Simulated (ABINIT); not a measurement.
## Dielectric calculation, with input and output: HfPbO3 (part 1 of 3)

The run: dielectric calculation of HfPbO3 (Pm-3m, 5 atoms in the cell). Method and program: Kohn-Sham DFT of a periodic cell, PBEsol, PseudoDojo NC SR PBEsol v0.4.1 standard, no spin polarisation (ABINIT 10.8.3).

The structure derives from a Materials Project entry.

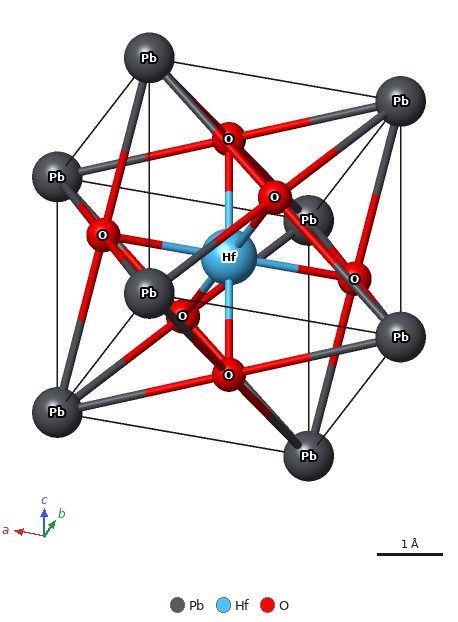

**Figure 1.** The input geometry (ball-and-stick view of the cell of the calculation, seen at an oblique angle). An atom can appear more than once, as a periodic image.

### Summary

```tsv
quantity	value
outcome	converged
space group (tolerance 0.01 Å)	Pm-3m (221)
electrons treated	44
free energy	−4798.1942 eV
Fermi energy	4.725 eV
pressure	−6.58 GPa
largest force (length of the vector)	under 0.001 eV/Å
ε∞ (xx, yy, zz)	6.66, 6.66, 6.66
Born charges (mean of the diagonal)	Hf2 (5.65 e); Pb1 (3.89 e); all 3 O atoms (−3.18 e)
hardware	4 threads of Intel Xeon (Granite Rapids), 32 GiB of memory available, shared host
wall time	8.1 min (CPU time 33 min)
peak memory	0.92 GiB
```

### Notes

Points of doubt noted for this run: cutoff too low for stress. Spin–orbit coupling is left out, which matters for Hf and Pb. The cell is under a tension of 6.6 GPa at this level, so it is not at its equilibrium volume.

### Input file
```
# Datasets
ndtset 3

# Pseudopotentials
pp_dirpath "./"
pseudos "Pb.upf, Hf.upf, O.upf"

# Structure
acell 4.155481 4.155481 4.155481 Angstrom
rprim
     1.0000000000     0.0000000000     0.0000000000
     0.0000000000     1.0000000000     0.0000000000
     0.0000000000     0.0000000000     1.0000000000
ntypat 3
znucl 82 72 8
natom 5
typat 1 2 3 3 3
xred
            0.0            0.0            0.0
            1/2            1/2            1/2
            1/2            1/2            0.0
            1/2            0.0            1/2
            0.0            1/2            1/2

# Plane-wave basis
ecut 36.0

# k points
ngkpt 6 6 6
nshiftk 1
shiftk 0.5 0.5 0.5

# Exchange and correlation
ixc -116133

# Bands and occupations
nband 22
occopt 1

# SCF cycle
nstep 80
diemac 6.0

# Output
prteig 0
prtebands 0
prtwf 0
prtden 0
prtpot 0

# Dataset 1: ground state
kptopt1 1
tolvrs1 1.0e-15
prtwf1 1

# Dataset 2: derivatives of the wave functions by k
iscf2 -3
rfelfd2 2
rfdir2 1 1 1
getwfk2 1
kptopt2 2
nqpt2 1
qpt2 0.0 0.0 0.0
tolwfr2 1.0e-18
prtwf2 1

# Dataset 3: response at q = 0 to electric field
rfelfd3 3
rfdir3 1 1 1
getwfk3 1
getddk3 2
kptopt3 2
nqpt3 1
qpt3 0.0 0.0 0.0
tolvrs3 1.0e-8
```

### File mrgddb.in
```
merged_DDB
HfPbO3
2
runo_DS1_DDB
runo_DS3_DDB
```

### File anaddb.abi
```
ddb_filepath "merged_DDB"
output_file "anaddb.abo"
outdata_prefix "ana"
asr 1
chneut 1
dipdip 1
dieflag 2
enunit 0
```

Run as:
```bash
mpirun --bind-to none -np 4 abinit run.abi > log 2>&1
mrgddb < mrgddb.in > mrgddb.log 2>&1
anaddb anaddb.abi > anaddb.log 2>&1
```

### The program's output
```
.Version 10.8.3 of ABINIT
 DATASET    1 : space group Pm -3 m (#221); Bravais cP (primitive cubic)
================================================================================
 Values of the parameters that define the memory need for DATASET  1.
     intxc =       0    ionmov =       0      iscf =       7    lmnmax =       8
     lnmax =       8     mgfft =      45  mpssoang =       4    mqgrid =    3001
     natom =       5  nloc_mem =       1    nspden =       1   nspinor =       1
    nsppol =       1      nsym =      48    n1xccc =    2501    ntypat =       3
    occopt =       1   xclevel =       2
       mpw =        5005          nfft =       91125          nkpt =          10
================================================================================
================================================================================

 DATASET    2 : space group Pm -3 m (#221); Bravais cP (primitive cubic)
================================================================================
 Values of the parameters that define the memory need for DATASET  2 (RF).
     intxc =       0      iscf =      -3    lmnmax =       8     lnmax =       8
     mgfft =      45  mpssoang =       4    mqgrid =    3001     natom =       5
  nloc_mem =       1    nspden =       1   nspinor =       1    nsppol =       1
      nsym =      48    n1xccc =    2501    ntypat =       3    occopt =       1
   xclevel =       2
      nfft =       91125          nkpt =         108
================================================================================
================================================================================

 DATASET    3 : space group Pm -3 m (#221); Bravais cP (primitive cubic)
================================================================================
 Values of the parameters that define the memory need for DATASET  3 (RF).
     intxc =       0      iscf =       7    lmnmax =       8     lnmax =       8
     mgfft =      45  mpssoang =       4    mqgrid =    3001     natom =       5
  nloc_mem =       1    nspden =       1   nspinor =       1    nsppol =       1
      nsym =      48    n1xccc =    2501    ntypat =       3    occopt =       1
   xclevel =       2
      nfft =       91125          nkpt =         108
================================================================================
================================================================================

--------------------------------------------------------------------------------
------------- Echo of variables that govern the present computation ------------
--------------------------------------------------------------------------------
 -outvars: echo values of preprocessed input variables --------
            acell      7.8527210114E+00  7.8527210114E+00  7.8527210114E+00 Bohr
              amu      2.07200000E+02  1.78490000E+02  1.59994000E+01
           diemac      6.00000000E+00
             ecut      3.60000000E+01 Hartree
           getddk1          0
           getddk2          0
           getddk3          2
           getwfk1          0
           getwfk2          1
           getwfk3          1
             iscf1          7
             iscf2         -3
             iscf3          7
              ixc     -116133
           jdtset        1    2    3
                       outvar_i_n : Printing only first  50 k-points.
           kptopt1          1
           kptopt2          2
           kptopt3          2
         kptrlatt        6    0    0      0    6    0      0    0    6
          kptrlen      4.71163261E+01
            natom           5
            nband1         22
            nband2         22
            nband3         22
           ndtset           3
            ngfft          45      45      45
             nkpt1         10
             nkpt2        108
             nkpt3        108
             nqpt1          0
             nqpt2          1
             nqpt3          1
            nstep          80
             nsym          48
           ntypat           3
        optdriver1          0
        optdriver2          1
        optdriver3          1
           prtden           0
        prtebands           0
           prteig           0
            prtwf1          1
            prtwf2          1
            prtwf3          0
           rfelfd1          0
           rfelfd2          2
           rfelfd3          3
           shiftk      5.00000000E-01  5.00000000E-01  5.00000000E-01
          spgroup         221
           tolvrs1     1.00000000E-15
           tolvrs2     0.00000000E+00
           tolvrs3     1.00000000E-08
           tolwfr1     0.00000000E+00
           tolwfr2     1.00000000E-18
           tolwfr3     0.00000000E+00
            typat      1  2  3  3  3
                       outvars : Printing only first  50 k-points.
           xangst      0.0000000000E+00  0.0000000000E+00  0.0000000000E+00
                       2.0777405000E+00  2.0777405000E+00  2.0777405000E+00
                       2.0777405000E+00  2.0777405000E+00  0.0000000000E+00
                       2.0777405000E+00  0.0000000000E+00  2.0777405000E+00
                       0.0000000000E+00  2.0777405000E+00  2.0777405000E+00
            xcart      0.0000000000E+00  0.0000000000E+00  0.0000000000E+00
                       3.9263605057E+00  3.9263605057E+00  3.9263605057E+00
                       3.9263605057E+00  3.9263605057E+00  0.0000000000E+00
                       3.9263605057E+00  0.0000000000E+00  3.9263605057E+00
                       0.0000000000E+00  3.9263605057E+00  3.9263605057E+00
             xred      0.0000000000E+00  0.0000000000E+00  0.0000000000E+00
                       5.0000000000E-01  5.0000000000E-01  5.0000000000E-01
                       5.0000000000E-01  5.0000000000E-01  0.0000000000E+00
                       5.0000000000E-01  0.0000000000E+00  5.0000000000E-01
                       0.0000000000E+00  5.0000000000E-01  5.0000000000E-01
            znucl       82.00000   72.00000    8.00000

================================================================================

 chkinp: Checking input parameters for consistency, jdtset=   1.

 chkinp: Checking input parameters for consistency, jdtset=   2.

 chkinp: Checking input parameters for consistency, jdtset=   3.

================================================================================
== DATASET  1 ==================================================================

--- !DatasetInfo
iteration_state: {dtset: 1, }
dimensions: {natom: 5, nkpt: 10, mband: 22, nsppol: 1, nspinor: 1, nspden: 1, mpw: 5005, }
cutoff_energies: {ecut:  36.0, pawecutdg:  -1.0, }
electrons: {nelect:   4.40000000E+01, charge:   0.00000000E+00, occopt:   1.00000000E+00, tsmear:   1.00000000E-02, }
meta: {optdriver: 0, ionmov: 0, optcell: 0, iscf: 7, paral_kgb: 0, }
...

 Real(R)+Recip(G) space primitive vectors, cartesian coordinates (Bohr,Bohr^-1):
 R(1)=  7.8527210  0.0000000  0.0000000  G(1)=  0.1273444  0.0000000  0.0000000
 R(2)=  0.0000000  7.8527210  0.0000000  G(2)=  0.0000000  0.1273444  0.0000000
 R(3)=  0.0000000  0.0000000  7.8527210  G(3)=  0.0000000  0.0000000  0.1273444
 Unit cell volume ucvol=  4.8423983E+02 bohr^3
 Angles (23,13,12)=  9.00000000E+01  9.00000000E+01  9.00000000E+01 degrees

 getcut: wavevector=  0.0000  0.0000  0.0000  ngfft=  45  45  45
         ecut(hartree)=     36.000   => boxcut(ratio)=   2.07451

--- Pseudopotential description ------------------------------------------------
- pspini: atom type   1  psp file is ./Pb.upf
  82.00000  14.00000  180301                  znucl, zion, pspdat
12 -116133 2 -1 1678                          pspcod,pspxc,lmax,lloc,mmax
     nproj     2     2     2     0

- pspini: atom type   2  psp file is ./Hf.upf
  72.00000  12.00000  180301                  znucl, zion, pspdat
12 -116133 3 -1 1656                          pspcod,pspxc,lmax,lloc,mmax
     nproj     2     2     2     2

- pspini: atom type   3  psp file is ./O.upf
   8.00000   6.00000  180301                  znucl, zion, pspdat
12 -116133 2 -1 936                           pspcod,pspxc,lmax,lloc,mmax
     nproj     2     2     1     0

   3.74021381E+03                                ecore*ucvol(ha*bohr**3)
--------------------------------------------------------------------------------

================================================================================

--- !BeginCycle
iteration_state: {dtset: 1, }
solver: {iscf: 7, nstep: 80, nline: 4, wfoptalg: 0, }
tolerances: {tolvrs: 1.00E-15, }
...

     iter   Etot(hartree)      deltaE(h)  residm     vres2
 ETOT  1  -175.25130989233    -1.753E+02 2.865E-01 4.256E+02
 ETOT  2  -176.29375874843    -1.042E+00 9.063E-02 1.022E+02
 ETOT  3  -176.30710109286    -1.334E-02 4.211E-03 8.645E+01
 ETOT  4  -176.23606826017     7.103E-02 2.190E-03 3.773E+02
 ETOT  5  -176.32944682375    -9.338E-02 1.017E-03 2.590E+00
 ETOT  6  -176.33034357986    -8.968E-04 2.538E-05 1.065E-01
 ETOT  7  -176.33037881064    -3.523E-05 2.309E-06 2.441E-02
 ETOT  8  -176.33038011930    -1.309E-06 9.174E-08 1.412E-02
 ETOT  9  -176.33038305694    -2.938E-06 5.299E-08 2.648E-04
 ETOT 10  -176.33038310574    -4.880E-08 3.662E-09 2.835E-05
 ETOT 11  -176.33038311232    -6.577E-09 3.313E-10 1.008E-06
 ETOT 12  -176.33038311239    -7.100E-11 1.323E-11 6.248E-07
 ETOT 13  -176.33038311253    -1.418E-10 4.654E-12 2.433E-08
 ETOT 14  -176.33038311253    -6.821E-13 3.882E-13 2.949E-10
 ETOT 15  -176.33038311253    -2.331E-12 3.676E-14 6.868E-11
 ETOT 16  -176.33038311253    -3.041E-12 5.627E-15 3.606E-13
 ETOT 17  -176.33038311253     5.116E-13 3.990E-16 1.139E-13
 ETOT 18  -176.33038311253     4.547E-12 1.291E-16 4.557E-15
 ETOT 19  -176.33038311253    -1.336E-12 8.334E-18 6.067E-16

 At SCF step   19       vres2   =  6.07E-16 < tolvrs=  1.00E-15 =>converged.

 Cartesian components of stress tensor (hartree/bohr^3)
  sigma(1 1)=  2.23693372E-04  sigma(3 2)=  0.00000000E+00
  sigma(2 2)=  2.23693372E-04  sigma(3 1)=  0.00000000E+00
  sigma(3 3)=  2.23693372E-04  sigma(2 1)=  0.00000000E+00
```
